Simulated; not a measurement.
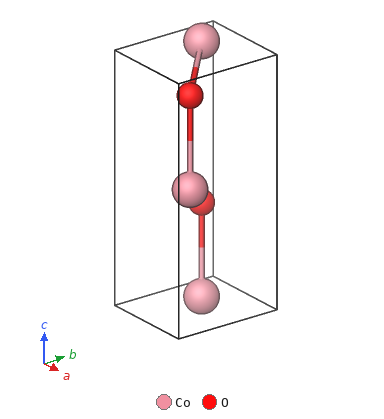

Shown here is a ball-and-stick view of the crystal, taken slightly off an axis. The frame is the conventional unit cell; atoms at its boundary are shown with their periodic copies.

CoO, space group P6_3mc (No. 186), a = 3.20 Å, b = 3.20 Å, c = 5.13 Å, α = 90.00°, β = 90.00°, γ = 120.00°.

Run with DFT PBE, scalar-relativistic, plane waves, PAW and these settings: a cutoff energy of 420 eV, Brillouin-zone sampling on a 12×12×8 mesh, Gaussian smearing of 0.01 eV, collinear spins. The state is antiferromagnetic, in a cell of 4 atoms.

### Metal or not?

A semiconductor at this level, with a gap of 0.07 eV.

### State the hydrostatic pressure.

The computed pressure is 2.0 GPa (compressed: it would expand). The stress isn't hydrostatic: its largest component is 5.9 GPa in size.

The cell started as a structure listed in the Materials Project. The cell was then strained or its atoms displaced on purpose. It was run through an electronic-structure code as a DFT input.

Cost: the run behind this (4 atoms in its input, 2 SCF iterations) took 18 s of wall time on one thread of AMD EPYC 9R45 (Zen 5), with a peak memory of 0.56 GiB. The host was shared, and the program was a development build.
